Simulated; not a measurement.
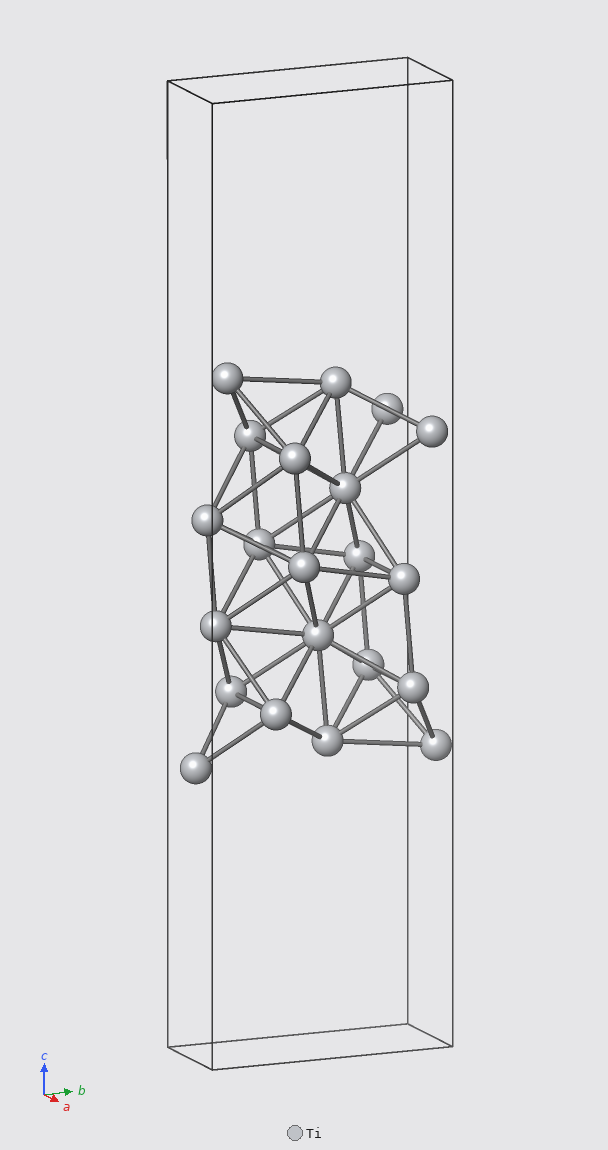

An orthographic ball-and-stick view of the structure, slightly off an axis. The parallelepiped is the simulation cell. Cell: a = 2.900 Å, b = 6.805 Å, c = 25.732 Å, α = 90.00°, β = 90.00°, γ = 90.00°.

Describe the arrangement of the atoms.

The element is titanium. The cell holds 14 atoms. By contacts within bonding range, the coordination numbers are Ti 7 to 12 (mean 10.6).

The structure comes from a structure based on an entry of the Crystallography Open Database, from which, or from its relaxed cell, a slab was cut. The atoms were relaxed in a fixed cell with DFT PBEsol, scalar-relativistic, plane waves, PAW.

The PBEsol relaxation behind this (14 atoms in its input) took 8.8 min on 2 threads of Arm Neoverse V2, with a peak memory of 1.4 GiB. The host was shared, so the time is rough. The program was a development build.
